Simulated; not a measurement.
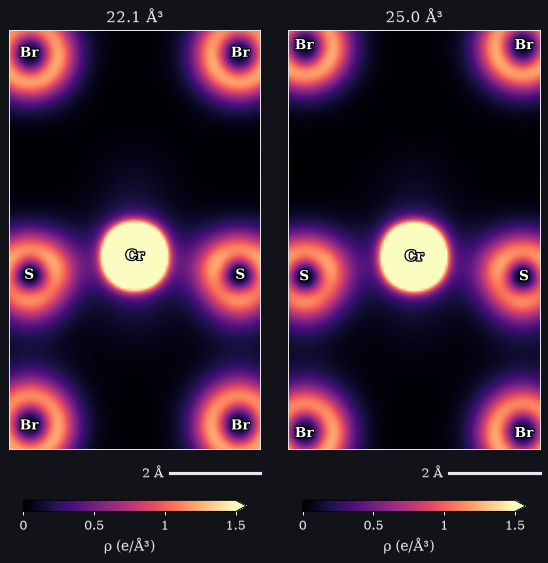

CrSBr. The valence charge density (pseudo) of cells scaled evenly to different volumes (given per atom above each panel), on the (100) plane of each (indices in the axes of the cell below), at one length scale and on one colour scale.

A structure from a database of computed crystals, not necessarily the ambient phase; spin-polarised.

These are results of Kohn-Sham DFT of a periodic cell, PBEsol, built-in PAW, not measurements.

The density is the valence pseudo-density of a PAW calculation; it isn't the true density close to the nuclei.

The largest cell:

```xyz
6
Lattice="3.6099 0.0000 0.0000 0.0000 4.8487 0.0000 0.0000 0.0000 8.5587" Properties=species:S:1:pos:R:3 pbc="T T T"
Br    1.8049    2.4244    2.8589
Br    0.0000    0.0000    5.6997
Cr    0.0000    2.4244    1.0378
Cr    1.8049    0.0000    7.5208
S     0.0000    0.0000    0.6034
S     1.8049    2.4244    7.9553
```

| volume (Å³/atom) | Cr–S contact in the plane (Å) | ρ at its midpoint (e/Å³) | pressure (GPa) | largest moment (μB) | 
| --- | --- | --- | --- | --- |
| 22.14 | 2.366 | 0.493 | 1.4 | 2.63 | 
| 23.55 | 2.416 | ? | ? | ? | 
| 24.97 | 2.463 | 0.416 | −5.9 | 2.78 | 

Question: What values belong in the row with question marks?

Answer: Over the known rows ln ρ falls by 1.75 per Å of Cr–S distance (the line through the two), which gives 0.452 e/Å³ at 2.416 Å; the calculation gives 0.451 e/Å³. For the pressure, a straight line in volume between the neighbouring rows gives −2.2 GPa; the calculation gives −2.9, lower because pressure rises ever faster on compression. For the largest moment, a straight line in volume between the neighbouring rows gives 2.70 μB; the calculation gives 2.71.

Run times: 3 timed runs behind this (PBEsol single point; inputs of 6 atoms) needed 40 to 43 s of wall time each, on one thread of Intel Xeon at 2.3 GHz. Launch command: `dft run input.yaml --threads 1 --pin off --max-ram 3584MiB --backend cpu --events-out ev --progress --plain --runs-dir out`. The hosts were shared, so the times are rough. The program was a development build.
